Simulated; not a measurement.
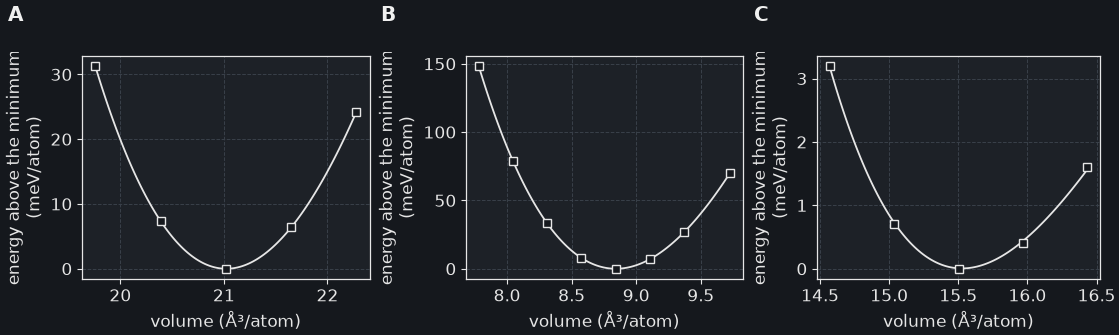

Each panel shows the energy above the minimum against volume for one of these solids: B₂Ru, Pmmn (No. 59); PbF₄, I4/mmm (No. 139); TePd, P6_3/mmc (No. 194).

Computed with an electronic-structure code: third-order Birch-Murnaghan fit to density functional energies at scaled volumes of the given relaxed cell, shape and atoms relaxed at each volume (as far as symmetry leaves them free); energies count from the fitted minimum; plane waves with PAW datasets, Γ-centred k mesh. Level: PBEsol, no spin polarisation.

Q: Match the panels to the solids.

A: A is TePd (energy above the minimum from 0.0 meV/atom to 31.3 meV/atom, V0 21.02 Å³/atom, B0 116 GPa); B is B₂Ru (energy above the minimum from 0.0 meV/atom to 148.3 meV/atom, V0 8.842 Å³/atom, B0 299 GPa); C is PbF₄ (energy above the minimum from 0.0 meV/atom to 3.2 meV/atom, V0 15.53 Å³/atom, B0 12.8 GPa).

For PbF₄, limits of the calculation: pressure derivative unusual.

Timing: 18 of the runs behind this (inputs of 4 to 6 atoms) took 34 s to 2.4 min of wall time each (median 47 s), on 1 to 2 threads of various Arm Neoverse and Intel Xeon processors. The hosts were shared, and the program was a development build.
